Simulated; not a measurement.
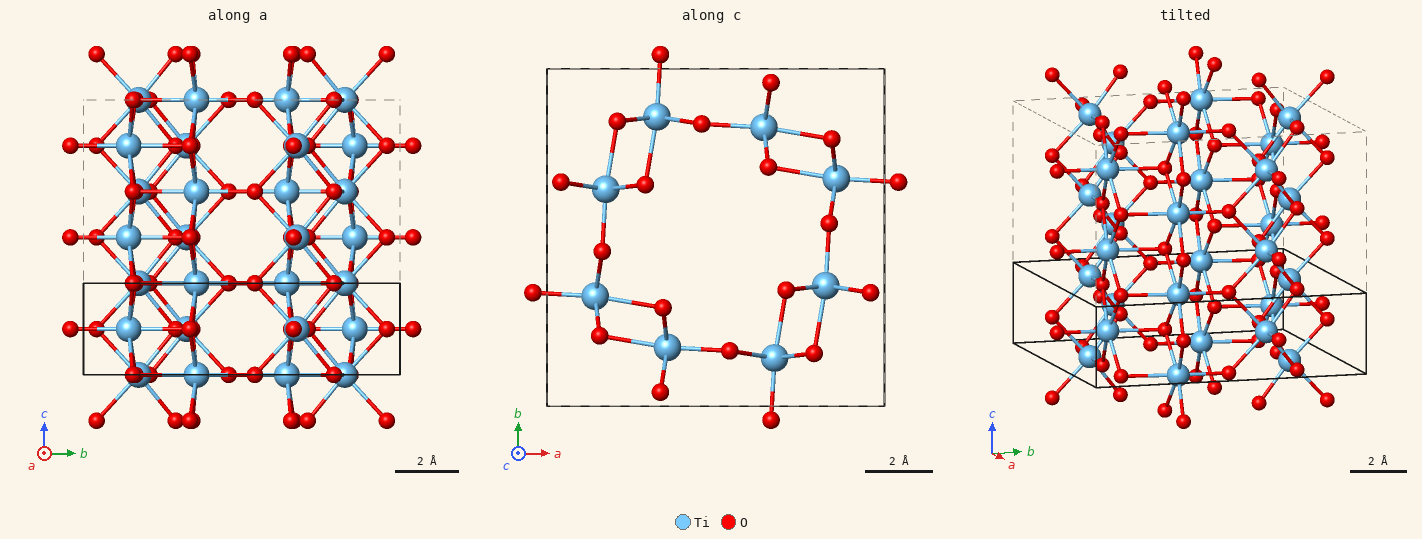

We look at a ball-and-stick model of the crystal along the a axis, along the c axis and slightly off an axis. One conventional unit cell is drawn solid; the view covers 1×1×3 cells. Some neighbours outside the box are added. Cell: a = 10.169 Å, b = 10.169 Å, c = 2.946 Å, α = 90.00°, β = 90.00°, γ = 90.00°.

The compound is TiO₂. The atoms follow space group I4/m (No. 87); the Bravais lattice is body-centred tetragonal. Content of the cell: 8 Ti, 16 O (Z = 8). Each Ti has six O in a distorted octahedral arrangement at about 1.9 to 2.1 Å. O is coordinated by three Ti at about 1.9 to 2.1 Å. Some metal-metal contacts may not be counted. The bonds build a three-dimensional framework.

The structure comes from a structure listed in the Materials Project. It is drawn as it came out of a relaxation with the program, DFT, PBEsol, plane waves, PAW.

Cost: the PBEsol relaxation behind this (12 atoms in its input) took 1.8 min of wall time on one NVIDIA H100 GPU, with 2 threads of AMD EPYC 7R13 (Zen 3). The host was shared with other jobs. The program was a development build.
